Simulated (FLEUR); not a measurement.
# BaO (Fm-3m) in FLEUR: single point with HSE06

Aim: the single point of BaO with HSE06.

Program: FLEUR MaX-R8.1 (patched build s14). These are calculated values, not measurements. Logs are shortened: lines on timing, memory, paths and dates and some standing lists are left out, and cuts for length are marked.

**1. Starting point**

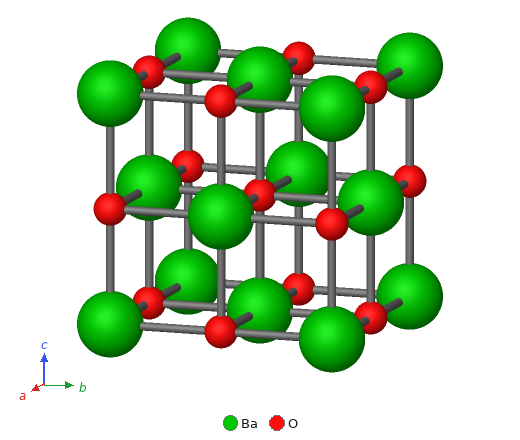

The structure, seen slightly off an axis (barium green, oxygen red).

**2. Single point, HSE06**

File inp.xml:

```xml
<?xml version="1.0" encoding="UTF-8" standalone="no"?>
<fleurInput fleurInputVersion="0.39">
   <comment>
      BaO                                                                                                 
   </comment>
   <calculationSetup>
      <cutoffs Kmax="4.1" Gmax="12.7" GmaxXC="12.7" numbands="41"/>
      <scfLoop itmax="30" minDistance="0.0001" maxIterBroyd="15" imix="Anderson" alpha="0.05" precondParam="0.0" spinf="2.0"/>
      <coreElectrons ctail="T" frcor="F" kcrel="0" coretail_lmax="0"/>
      <xcFunctional name="hse" relativisticCorrections="F"/>
      <magnetism jspins="1"/>
      <prodBasis gcutm="3.0" bands="37" tolerance="0.0001" lexp="16" ewaldlambda="3"/>
      <soc l_soc="F" theta="0.0" phi="0.0" spav="F"/>
      <expertModes spex="0" secvar="F"/>
      <geometryOptimization l_f="F" forcealpha="1.0" forcemix="BFGS" epsdisp="0.00001" epsforce="0.00001"/>
      <ldaU l_linMix="F" mixParam="0.05" spinf="1.0"/>
   </calculationSetup>
   <cell>
      <bzIntegration valenceElectrons="26.0" mode="hist" fermiSmearingEnergy="0.00183747">
         <kPointListSelection listName="default-1"/>
         <!-- k-points included here -->
         <xi:include xmlns:xi="http://www.w3.org/2001/XInclude" href="kpts.xml"> </xi:include>
      </bzIntegration>
      <!-- symmetry operations included here -->
      <xi:include xmlns:xi="http://www.w3.org/2001/XInclude" href="sym.xml"> </xi:include>
      <bulkLattice scale="1.0">
         <bravaisMatrix>
            <row-1>    0.0000000000000000     5.1967468426499996     5.1967468426499996</row-1>
            <row-2>    5.1967468426499996     0.0000000000000000     5.1967468426499996</row-2>
            <row-3>    5.1967468426499996     5.1967468426499996     0.0000000000000000</row-3>
         </bravaisMatrix>
      </bulkLattice>
   </cell>
   <atomSpecies>
      <species name="Barium (Ba)" element="Ba" atomicNumber="56">
         <mtSphere radius="2.66" gridPoints="879" logIncrement="0.015"/>
         <atomicCutoffs lmax="10" lnonsphr="10"/>
         <electronConfig flipSpins="F">
            <coreConfig>(1s1/2) (2s1/2) (2p1/2) (2p3/2) (3s1/2) (3p1/2) (3p3/2) (4s1/2) (3d3/2) (3d5/2) (4p1/2) (4p3/2)</coreConfig>
            <valenceConfig>(5s1/2) (4d3/2) (4d5/2) (5p1/2) (5p3/2) (6s1/2)</valenceConfig>
         </electronConfig>
         <energyParameters s="6" p="5" d="4" f="4"/>
         <prodBasis lcutm="4" lcutwf="10" select="4 0 4 2"/>
         <lo type="SCLO" l="0" n="5" eDeriv="0"/>
         <lo type="HELO" l="1" n="6" eDeriv="0"/>
         <lo type="HELO" l="1" n="6" eDeriv="1"/>
         <lo type="HELO" l="2" n="5" eDeriv="0"/>
         <lo type="HELO" l="2" n="5" eDeriv="1"/>
         <lo type="SCLO" l="3" n="4" eDeriv="2"/>
      </species>
      <species name="Oxygen (O)" element="O" atomicNumber="8">
         <mtSphere radius="2.16" gridPoints="715" logIncrement="0.015"/>
         <atomicCutoffs lmax="9" lnonsphr="9"/>
         <electronConfig flipSpins="F">
            <coreConfig>(1s1/2)</coreConfig>
            <valenceConfig>(2s1/2) (2p1/2) (2p3/2)</valenceConfig>
            <stateOccupation state="(2p1/2)" spinUp="0.666667" spinDown="0.666667"/>
            <stateOccupation state="(2p3/2)" spinUp="1.333333" spinDown="1.333333"/>
         </electronConfig>
         <energyParameters s="2" p="2" d="3" f="4"/>
         <prodBasis lcutm="4" lcutwf="9" select="4 0 4 2"/>
         <lo type="SCLO" l="0" n="2" eDeriv="2"/>
         <lo type="SCLO" l="1" n="2" eDeriv="2"/>
         <lo type="SCLO" l="2" n="3" eDeriv="2"/>
      </species>
   </atomSpecies>
   <atomGroups>
      <atomGroup species="Barium (Ba)">
         <relPos label="                   1">.0000000000 .0000000000 .0000000000</relPos>
         <force calculate="T" relaxXYZ="TTT"/>
      </atomGroup>
      <atomGroup species="Oxygen (O)">
         <relPos label="                   2">1.000/2.000 1.000/2.000 1.000/2.000</relPos>
         <force calculate="T" relaxXYZ="TTT"/>
      </atomGroup>
   </atomGroups>
   <output dos="F" band="F" slice="F">
      <checks vchk="F" cdinf="F"/>
      <bandDOS minEnergy="-.5*Htr" maxEnergy="0.5*Htr" sigma="0.015" storeEVData="T"/>
      <vacuumDOS vacdos="F" integ="F" star="F" nstars="0" locx1="0.0" locy1="0.0" locx2="0.0" locy2="0.0" nstm="0" tworkf="0.0"/>
      <unfoldingBand unfoldBand="F" supercellX="1" supercellY="1" supercellZ="1"/>
      <plotting iplot="0" polar="F">
         <plot TwoD="T" vec1="  1.0  0.0  0.0" vec2="  0.0  1.0  0.0" vec3="  0.0  0.0  1.0" zero="  0.0  0.0  0.0" file="plot"/>
      </plotting>
      <chargeDensitySlicing numkpt="0" minEigenval="0.0" maxEigenval="0.0" nnne="0" pallst="F"/>
      <specialOutput eonly="F"/>
      <magneticCircularDichroism mcd="F" energyLo="-10.0" energyUp="0.0"/>
   </output>
  <!-- We include the file relax.xml here to enable relaxations (see documentation) -->
  <xi:include xmlns:xi="http://www.w3.org/2001/XInclude" href="relax.xml"> <xi:fallback/> </xi:include>
</fleurInput>
```

File crystal.txt:

```
BaO
&input cartesian=F /
0.0000000000  2.7500000000  2.7500000000
2.7500000000  0.0000000000  2.7500000000
2.7500000000  2.7500000000  0.0000000000
1.8897261246
1.0 1.0 1.0

2
56 0.0000000000  0.0000000000  0.0000000000
8 0.5000000000  0.5000000000  0.5000000000

&kpt div1=4 div2=4 div3=4 gamma=T /
```

Potentials or basis: all-electron, FLAPW.

Command:

```bash
inpgen -f crystal.txt -profile fastHighL; OMP_NUM_THREADS=2 fleur -warn_only
```

Standard output:

```text
Welcome to FLEUR        (www.flapw.de)
      MaX-Release 8.1          (www.max-centre.eu)
************FLEUR-Warning*****************
Error message: Hybrid calculations should always use HDF5
*****************************************
 bands (prodBasis in inp.xml) is read and not used: the non-local exchange is built in the LAPW basis itself, without a cut in the bands.

 ========== k-point set info ==========
 Selected k-point list: default-1
 k-point list type: mesh
 4 x 4 x 4
 Number of k points: 8

 ------------Calculation Setup---------------------------
 Number of OMP-threads    :            2
 Number of basis functions:          416
 Approximate size of matrices (H+S) per k-point:         0.003 GB
 --------------------------------------------------------
 Iteration:           1  Distance:   20.623842131133685       hyb distance:  -1.0000000000000000
 Iteration:           2  Distance:   16.911922161612527       hyb distance:   20.623842131133685
 Iteration:           3  Distance:   5.7092407619299950       hyb distance:   16.911922161612527
 Iteration:           4  Distance:   9.7256043677141069       hyb distance:   5.7092407619299950
 Iteration:           5  Distance:   1.2438345153282071       hyb distance:   9.7256043677141069
 Iteration:           6  Distance:   1.2859672643550160       hyb distance:   1.2438345153282071
 Iteration:           7  Distance:  0.26491193242787864       hyb distance:   1.2859672643550160
 Iteration:           8  Distance:  0.23703769781131653       hyb distance:  0.26491193242787864
 Iteration:           9  Distance:   2.0841876843619860E-002  hyb distance:  0.23703769781131653
 Iteration:          10  Distance:   1.0421547505006167E-002  hyb distance:   2.0841876843619860E-002
 Iteration:          11  Distance:   8.0943147984599648E-003  hyb distance:   1.0421547505006167E-002
 Iteration:          12  Distance:   2.4601435373688722E-003  hyb distance:   8.0943147984599648E-003
 Iteration:          13  Distance:   3.3630213227507605E-003  hyb distance:   2.4601435373688722E-003
 Iteration:          14  Distance:   7.8658166411845775E-005  hyb distance:   3.3630213227507605E-003
 iterHF =    1
 start of coulomb calculation
 coulomb pw-loop nk: (1/8)
 coulomb pw-loop nk: (2/8)
 coulomb pw-loop nk: (3/8)
 coulomb pw-loop nk: (4/8)
 coulomb pw-loop nk: (5/8)
 coulomb pw-loop nk: (6/8)
 coulomb pw-loop nk: (7/8)
 coulomb pw-loop nk: (8/8)
 kpoint=            1
 calculate new HF matrix
 exchange_valence_hf
 Divergence:   2.4632345512894300
 core exchange calculation
 Screening parameter:   0.11000000000000000
 kpoint=            2
 exchange_valence_hf
 core exchange calculation
 Screening parameter:   0.11000000000000000
 kpoint=            3
 exchange_valence_hf
 core exchange calculation
 Screening parameter:   0.11000000000000000
 kpoint=            4
 exchange_valence_hf
 core exchange calculation
 Screening parameter:   0.11000000000000000
 kpoint=            5
 exchange_valence_hf
 core exchange calculation
 Screening parameter:   0.11000000000000000
 kpoint=            6
 exchange_valence_hf
 core exchange calculation
 Screening parameter:   0.11000000000000000
 kpoint=            7
 exchange_valence_hf
 core exchange calculation
 Screening parameter:   0.11000000000000000
 kpoint=            8
 exchange_valence_hf
 core exchange calculation
 Screening parameter:   0.11000000000000000
 Reset of history
 Iteration:           0  Distance:   1.3045734472243584       hyb distance:   7.8658166411845775E-005
 Iteration:           1  Distance:   1.0597133809621782       hyb distance:   1.3045734472243584
 Iteration:           2  Distance:  0.51607413254319923       hyb distance:   1.0597133809621782
 Iteration:           3  Distance:  0.13737945733774515       hyb distance:  0.51607413254319923
 Iteration:           4  Distance:  0.15389135173441057       hyb distance:  0.13737945733774515
 Iteration:           5  Distance:   4.6582355023163706E-002  hyb distance:  0.15389135173441057
 Iteration:           6  Distance:   9.8074296634200718E-003  hyb distance:   4.6582355023163706E-002
 Iteration:           7  Distance:   8.2497643117218356E-003  hyb distance:   9.8074296634200718E-003
 Iteration:           8  Distance:   1.7776344022816717E-003  hyb distance:   8.2497643117218356E-003
 Iteration:           9  Distance:   8.7469428584907355E-004  hyb distance:   1.7776344022816717E-003
 Iteration:          10  Distance:   1.1457604087445068E-004  hyb distance:   8.7469428584907355E-004
 Iteration:          11  Distance:   1.6446492090529964E-005  hyb distance:   1.1457604087445068E-004
 Iteration:          12  Distance:   8.7857261055020300E-002  hyb distance:   1.6446492090529964E-005
 iterHF =    2
 start of coulomb calculation
 coulomb pw-loop nk: (1/8)
 coulomb pw-loop nk: (2/8)
 coulomb pw-loop nk: (3/8)
 coulomb pw-loop nk: (4/8)
 coulomb pw-loop nk: (5/8)
 coulomb pw-loop nk: (6/8)
 coulomb pw-loop nk: (7/8)
 coulomb pw-loop nk: (8/8)
 kpoint=            1
 calculate new HF matrix
 exchange_valence_hf
 core exchange calculation
 Screening parameter:   0.11000000000000000
 kpoint=            2
 exchange_valence_hf
 core exchange calculation
 Screening parameter:   0.11000000000000000
 kpoint=            3
 exchange_valence_hf
 core exchange calculation
 Screening parameter:   0.11000000000000000
 kpoint=            4
 exchange_valence_hf
 core exchange calculation
 Screening parameter:   0.11000000000000000
 kpoint=            5
 exchange_valence_hf
 core exchange calculation
 Screening parameter:   0.11000000000000000
 kpoint=            6
 exchange_valence_hf
 core exchange calculation
 Screening parameter:   0.11000000000000000
 kpoint=            7
 exchange_valence_hf
 core exchange calculation
 Screening parameter:   0.11000000000000000
 kpoint=            8
 exchange_valence_hf
 core exchange calculation
 Screening parameter:   0.11000000000000000
 Reset of history
 Iteration:           0  Distance:  0.11797028226732620       hyb distance:   8.7857261055020300E-002
 Iteration:           1  Distance:   9.6292301741954037E-002  hyb distance:  0.11797028226732620
 Iteration:           2  Distance:   4.1080586663803972E-002  hyb distance:   9.6292301741954037E-002
 Iteration:           3  Distance:   4.5334361504398507E-003  hyb distance:   4.1080586663803972E-002
 Iteration:           4  Distance:   7.3175997774137186E-003  hyb distance:   4.5334361504398507E-003
 Iteration:           5  Distance:   1.3673129747150351E-003  hyb distance:   7.3175997774137186E-003
 Iteration:           6  Distance:   1.2450624638353464E-004  hyb distance:   1.3673129747150351E-003
 Iteration:           7  Distance:   1.0493122241183850E-004  hyb distance:   1.2450624638353464E-004
 Iteration:           8  Distance:   2.0221896313327458E-005  hyb distance:   1.0493122241183850E-004
 Iteration:           9  Distance:   5.7442421759167986E-003  hyb distance:   2.0221896313327458E-005
 iterHF =    3
 start of coulomb calculation
 coulomb pw-loop nk: (1/8)
 coulomb pw-loop nk: (2/8)
 coulomb pw-loop nk: (3/8)
 coulomb pw-loop nk: (4/8)
 coulomb pw-loop nk: (5/8)
 coulomb pw-loop nk: (6/8)
 coulomb pw-loop nk: (7/8)
 coulomb pw-loop nk: (8/8)
 kpoint=            1
 calculate new HF matrix
 exchange_valence_hf
 core exchange calculation
 Screening parameter:   0.11000000000000000
 kpoint=            2
 exchange_valence_hf
 core exchange calculation
 Screening parameter:   0.11000000000000000
 kpoint=            3
 exchange_valence_hf
 core exchange calculation
 Screening parameter:   0.11000000000000000
 kpoint=            4
[... 85 lines left out ...]
 coulomb pw-loop nk: (8/8)
 kpoint=            1
 calculate new HF matrix
 exchange_valence_hf
 core exchange calculation
 Screening parameter:   0.11000000000000000
 kpoint=            2
 exchange_valence_hf
 core exchange calculation
 Screening parameter:   0.11000000000000000
 kpoint=            3
 exchange_valence_hf
 core exchange calculation
 Screening parameter:   0.11000000000000000
 kpoint=            4
 exchange_valence_hf
 core exchange calculation
 Screening parameter:   0.11000000000000000
 kpoint=            5
 exchange_valence_hf
 core exchange calculation
 Screening parameter:   0.11000000000000000
 kpoint=            6
 exchange_valence_hf
 core exchange calculation
 Screening parameter:   0.11000000000000000
 kpoint=            7
 exchange_valence_hf
 core exchange calculation
 Screening parameter:   0.11000000000000000
 kpoint=            8
 exchange_valence_hf
 core exchange calculation
 Screening parameter:   0.11000000000000000
 Reset of history
 Iteration:           0  Distance:   1.8984753600671963E-004  hyb distance:   1.7177021978901337E-004
 Iteration:           1  Distance:   1.5545601403807905E-004  hyb distance:   1.8984753600671963E-004
 Iteration:           2  Distance:   5.8316360800153889E-005  hyb distance:   1.5545601403807905E-004
 Iteration:           3  Distance:   1.2475134941566501E-005  hyb distance:   5.8316360800153889E-005
 iterHF =    6
 start of coulomb calculation
 coulomb pw-loop nk: (1/8)
 coulomb pw-loop nk: (2/8)
 coulomb pw-loop nk: (3/8)
 coulomb pw-loop nk: (4/8)
 coulomb pw-loop nk: (5/8)
 coulomb pw-loop nk: (6/8)
 coulomb pw-loop nk: (7/8)
 coulomb pw-loop nk: (8/8)
 kpoint=            1
 calculate new HF matrix
 exchange_valence_hf
 core exchange calculation
 Screening parameter:   0.11000000000000000
 kpoint=            2
 exchange_valence_hf
 core exchange calculation
 Screening parameter:   0.11000000000000000
 kpoint=            3
 exchange_valence_hf
 core exchange calculation
 Screening parameter:   0.11000000000000000
 kpoint=            4
 exchange_valence_hf
 core exchange calculation
 Screening parameter:   0.11000000000000000
 kpoint=            5
 exchange_valence_hf
 core exchange calculation
 Screening parameter:   0.11000000000000000
 kpoint=            6
 exchange_valence_hf
 core exchange calculation
 Screening parameter:   0.11000000000000000
 kpoint=            7
 exchange_valence_hf
 core exchange calculation
 Screening parameter:   0.11000000000000000
 kpoint=            8
 exchange_valence_hf
 core exchange calculation
 Screening parameter:   0.11000000000000000
 Reset of history
 Iteration:           0  Distance:   3.9221633961651014E-005  hyb distance:   1.2475134941566501E-005

 ********************************************************************
 Run finished successfully
 Stop message:
   all done
 ********************************************************************
```

Wall time 16 min (2 threads of AMD EPYC, shared host); peak memory 0.19 GiB.

Results:

| Property | Result |
| --- | --- |
| Free energy | -223533.3315 eV |
| Band gap on the k mesh | 3.23 eV, direct |
| Valence electrons inside the program's atomic spheres | Ba 17.47; O 6.42 (radii Ba 2.66, O 2.16 bohr) |

Core levels (eV from the Fermi level):
| atom | levels |
| --- | --- |
| 1 Ba | 1s1/2 -37221.1, 2s1/2 -5873.3, 2p1/2 -5531.7, 2p3/2 -5150.0, 3s1/2 -1232.6, 3p1/2 -1089.3, 3p3/2 -1015.5, 4s1/2 -234.5, 3d3/2 -764.2, 3d5/2 -748.5, 4p1/2 -182.4, 4p3/2 -167.0 |
| 2 O | 1s1/2 -502.2 |

Caveat: the k mesh is coarse (spacing up to 0.49 Å⁻¹), so the values aren't converged, least of all with exact exchange; core states are solved in the semilocal potential; spin-orbit coupling is left out, which moves the levels of the heavy elements.
